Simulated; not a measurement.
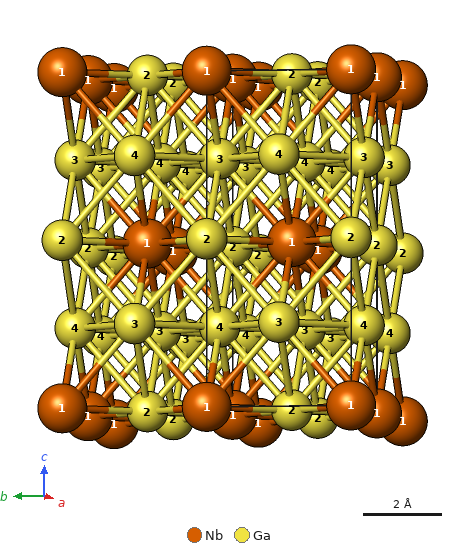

This is a symmetric starting cell of NbGa₃. A ball-and-stick model of the conventional cell (2 times the calculation's cell), repeated 2 × 2 × 1 with one cell outlined, seen from a free direction. Lengths and directions refer to the drawn axes.

The calculation used DFT PBE, scalar-relativistic, plane waves, PAW. Settings: plane-wave cutoff 420 eV; k-point mesh 16 × 16 × 16; occupations gaussian; smearing width 0.1 eV; no spin polarisation.

The variant: The cell is strained by +4.9 % along c and +3.4 % across it (volume +12.3 %), the atoms keeping their fractional coordinates. No relaxation follows. The starting cell wasn't computed here and needn't be at equilibrium, so pressure and forces aren't due to the change alone.

Q: Predict the response.

A: Among the bonded contacts that change: Ga–Nb 2.887 → 3.011 Å, Ga–Ga 2.887 → 3.011 Å, Ga–Nb 2.682 → 2.774 Å, Ga–Ga 2.682 → 2.774 Å. The space group stays I4/mmm (No. 139). The pressure is −8.6 GPa (not all of it need come from the change, since the unchanged cell can be under pressure at this level too). The principal stresses (compression positive) are −9.4 GPa along c and −8.3 GPa across it. All forces vanish by symmetry.

The changed structure in the same view:

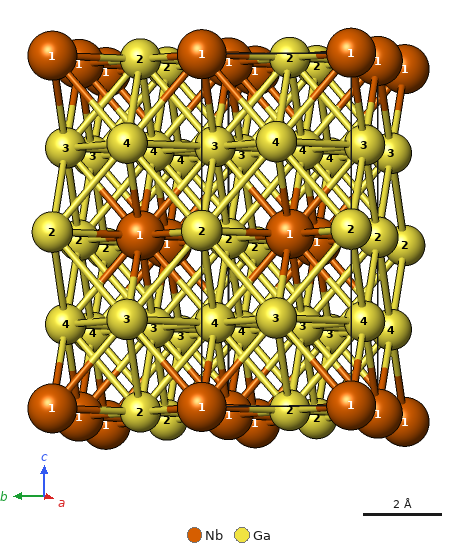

Time and hardware: the PBE single point behind this (4 atoms in its input) took 52 s of wall time on one thread (processor not recorded). Command: `dft run input.yaml --threads 1 --pin off --max-ram 1331MiB --backend cpu --events-out ev --progress --plain --runs-dir out`. The program was a development build.
